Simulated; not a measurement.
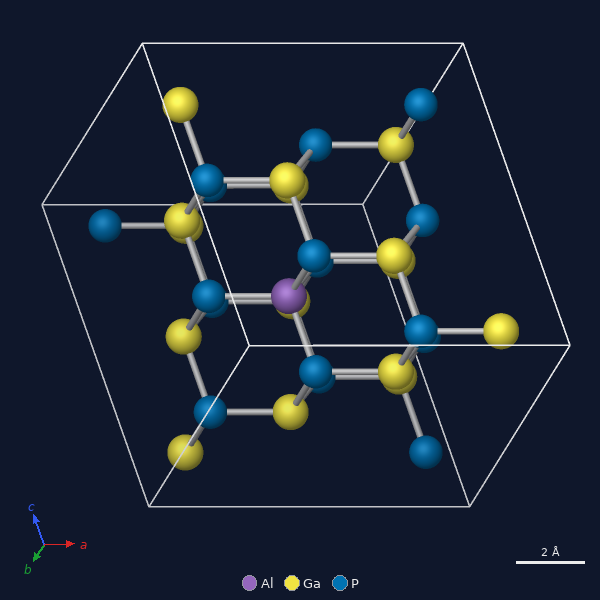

Ball-and-stick drawing of the structure, looking from a general direction. Thin lines show the supercell, with boundary atoms drawn in all their periodic places. The host is GaP, in a cell of 32 sites, and the cell is neutral.

> What imperfection does the supercell contain?

Aluminium on a gallium site (a substitutional impurity). It is bonded to four P in a tetrahedral arrangement at about 2.4 Å.

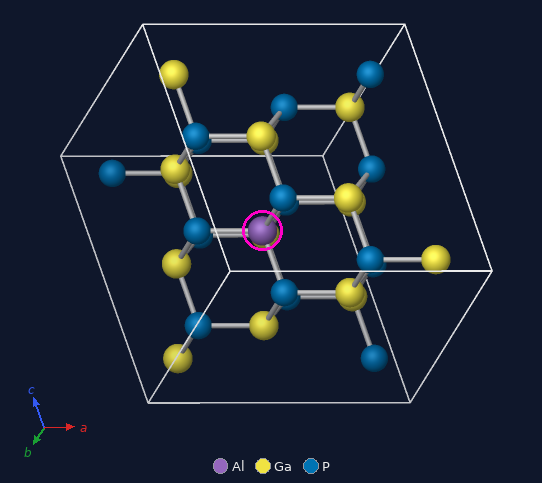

The same cell with a ring at the defect's site.

The atoms were relaxed in the host's cell with DFT PBE, scalar-relativistic, plane waves, PAW.

Cost: the PBE relaxation behind this (32 atoms in its input) took 8.9 s of wall time on 8 threads of Arm Neoverse V2, with a peak memory of 1.4 GiB. The machine was shared, so the time is rough. The program was a development build.
